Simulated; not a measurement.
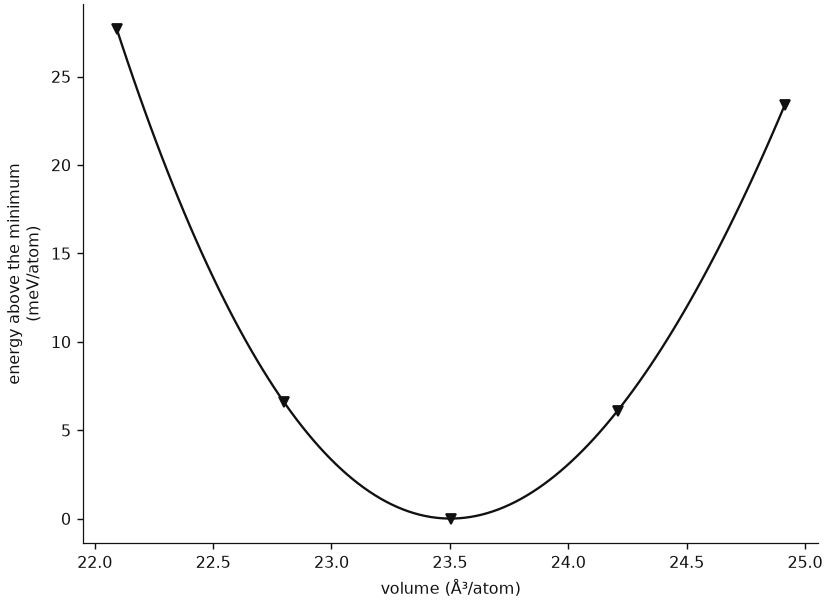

The figure shows the energy above the minimum against volume.

Computed with an electronic-structure code: third-order Birch-Murnaghan fit to density functional energies at scaled volumes of the given relaxed cell, shape and atoms relaxed at each volume (as far as symmetry leaves them free); energies count from the fitted minimum; plane waves with PAW datasets, Γ-centred k mesh. Level: r2SCAN, no spin polarisation.

Question: For which of these solids was it computed?
A. PIr₂, Fm-3m (No. 225)
B. Zr, P6_3/mmc (No. 194)
C. SnSe₂, P-3m1 (No. 164)

Answer: B, Zr: energy above the minimum from 0.0 meV/atom to 27.7 meV/atom, V0 23.5 Å³/atom, B0 96.1 GPa. The others give: SnSe₂, energy above the minimum from 0.0 meV/atom to 5.6 meV/atom, V0 27.8 Å³/atom, B0 12.7 GPa; PIr₂, energy above the minimum from 0.0 meV/atom to 54.3 meV/atom, V0 14.23 Å³/atom, B0 301 GPa.

For SnSe₂, limits of the calculation: pressure derivative unusual.

Run times: 15 of the runs behind this (inputs of 2 to 3 atoms) took 21 s to 1.8 min of wall time each (median 39 s), on one thread of Arm Neoverse V2 or Intel Xeon at 2.5 GHz (Skylake/Cascade Lake). The hosts were shared with other jobs. The program was a development build.
